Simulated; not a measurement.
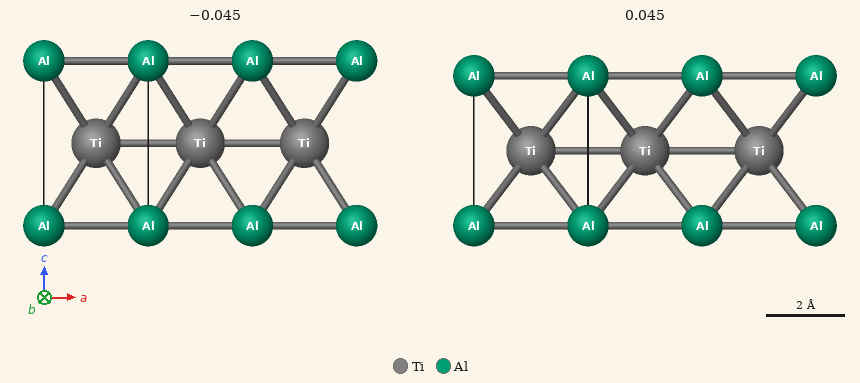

A crystal of TiAl (set up in P4/mmm), under biaxial strain in the a–b plane (c relaxed, atoms fixed by symmetry), with energies (extrapolated to zero smearing) counted from the relaxed crystal, which is the row at zero. The picture shows the first and the last member. Style: ball-and-stick. Shown: the cell of the calculation, repeated 3 × 1 × 1 with one cell outlined, along the b axis.

Computed with an electronic-structure code: DFT r2SCAN, scalar-relativistic, plane waves, PAW. (plane-wave cutoff 500 eV; k-point mesh 18 × 18 × 14; occupations gaussian; smearing width 0.1 eV; no spin polarisation; force threshold 0.008 eV/Å)

```json
{"strain": "−0.045", "energy (meV/atom)": "43.83", "a (Å)": "2.683", "c (Å)": "4.242"}
{"strain": "−0.03", "energy (meV/atom)": "19.29", "a (Å)": "2.726", "c (Å)": "4.180"}
{"strain": "−0.015", "energy (meV/atom)": "4.79", "a (Å)": "2.768", "c (Å)": "4.124"}
{"strain": "0.0", "energy (meV/atom)": "0.00", "a (Å)": "2.810", "c (Å)": "4.066"}
{"strain": "0.015", "energy (meV/atom)": "4.26", "a (Å)": "2.852", "c (Å)": "4.008"}
{"strain": "0.03", "energy (meV/atom)": "?", "a (Å)": "?", "c (Å)": "?"}
{"strain": "0.045", "energy (meV/atom)": "32.15", "a (Å)": "2.936", "c (Å)": "3.858"}
```

Question: Fill in the missing row.

Answer: A parabola through three neighbouring rows (0.0, 0.015, 0.045) gives, with Lagrange weights, (−0.3333)(0.00) + (1.0000)(4.26) + (0.3333)(32.15) = 14.98 meV/atom. The calculation gives 15.65 meV/atom (a = 2.894 Å, c = 3.936 Å). The estimate is 0.67 meV/atom too low. From the first member to the last: Ti–Ti 2.683 → 2.936 Å, Al–Al 2.683 → 2.936 Å, Al–Ti 2.846 → 2.834 Å.

The whole series:

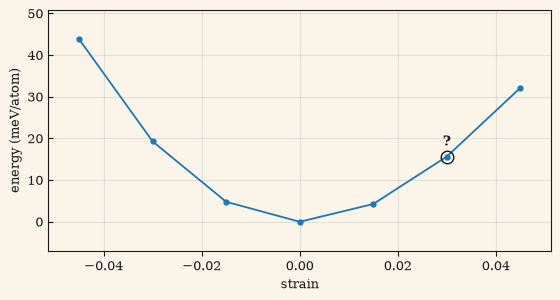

Whether another phase lies lower wasn't checked.

Wall-clock times with 2 atoms in the input, where recorded: r2SCAN single point, 25 s on one thread of Arm Neoverse V1; r2SCAN cell relaxation (6 runs), 81 s to 1.7 min each on one thread of Arm Neoverse V2. Launch command: `dft run input.yaml --threads 1 --pin off --max-ram 2560MiB --backend cpu --events-out ev --progress --plain --runs-dir out`. The times give a sense of scale, and aren't a controlled comparison. The hosts were shared, so the times are rough. The program was a development build.
